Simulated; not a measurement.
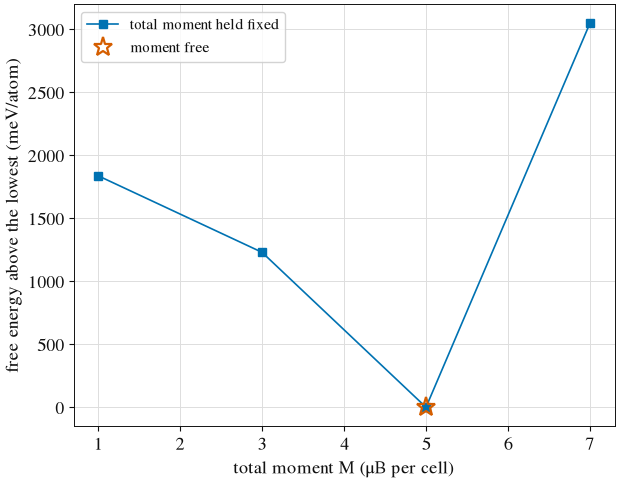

Fixed-spin-moment scan.
- system: MnS (F-43m, 2 atoms in the cell)
- method: unnamed code, DFT, PBEsol+U, PAW, plane waves, scalar-relativistic; cutoff 420 eV, 6×6×6 k-mesh, Fermi–Dirac smearing of 0.1 eV, collinear spins, U = 3.9 eV on Mn d

Which total moment is preferred in this cell?

Among the held moments the energy is lowest at M = 5 μB. The best free run ends at M = 5.0 μB, at or below every held value. Antiparallel orders weren't tried, and these are the states found from these starts; lower ones may exist.

Timing: 6 timed runs behind this (inputs of 2 atoms) took 9.3 to 12 s of wall time each (median 11 s), on 2 threads (processor not recorded). The program was a development build.
